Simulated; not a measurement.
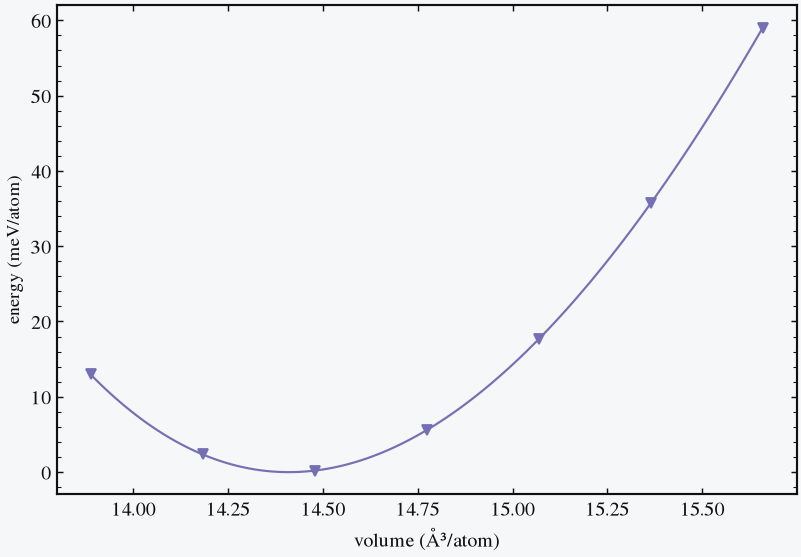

The figure shows the energy against volume for AlPt, space group Pm-3m (No. 221).

Cell as given: a = 3.092 Å, b = 3.092 Å, c = 3.092 Å, α = 90.00°, β = 90.00°, γ = 90.00°; 2 atoms.

Computed with an electronic-structure code: plane-wave DFT, no spin polarisation; energies at scaled volumes of the given cell, shape and fractions fixed, counted from the fit's minimum, third-order Birch-Murnaghan fit. Level: r2SCAN.

```csv
setting,value
k mesh,9×9×9
occupations,Fermi–Dirac
smearing width,0.05 eV
potentials,built-in PAW
wave cutoff,500 eV
density cutoff,2000 eV
```

This calculation gives: equilibrium volume 14.41 Å³/atom and bulk modulus 204 GPa.

Now the level changes from r2SCAN to LDA. The second calculation uses wave cutoff 420.0 eV. How do these quantities change?

The equilibrium volume falls from 14.41 to 14.03 Å³/atom (−2.6 %) and the bulk modulus rises from 204 to 214 GPa (+4.9 %).

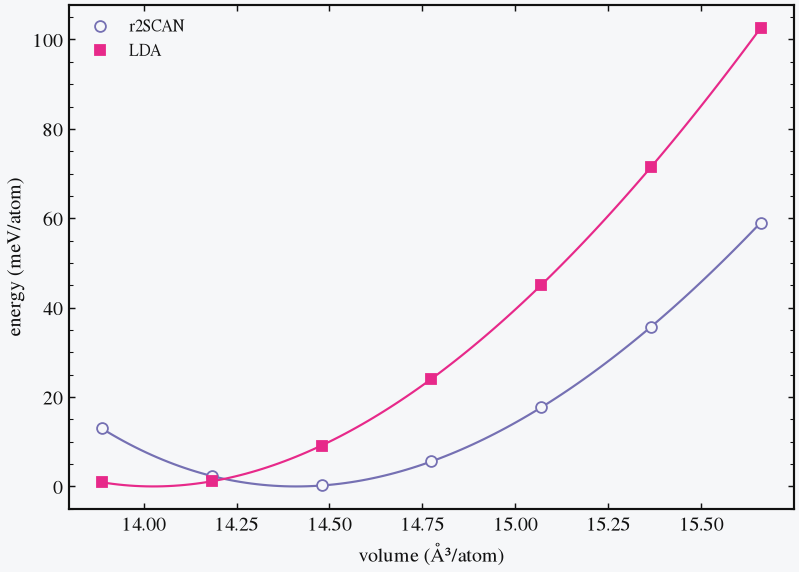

The two results together.

For both, limits of the calculation: spin-orbit coupling left out, heavy elements.

V0 and the bulk modulus come from third-order Birch–Murnaghan fits.

Wall-clock times with 2 atoms in the input: LDA single point (7 runs), 0.62 to 0.9 s each; r2SCAN single point (7 runs), 1.2 to 1.6 s each; LDA equation of state, 5 s; r2SCAN equation of state, 10 s. They ran on 2 threads of AMD EPYC 7R13 (Zen 3) or Arm Neoverse V2. Each time covers all that its run computed. The hosts were shared, and the program was a development build.
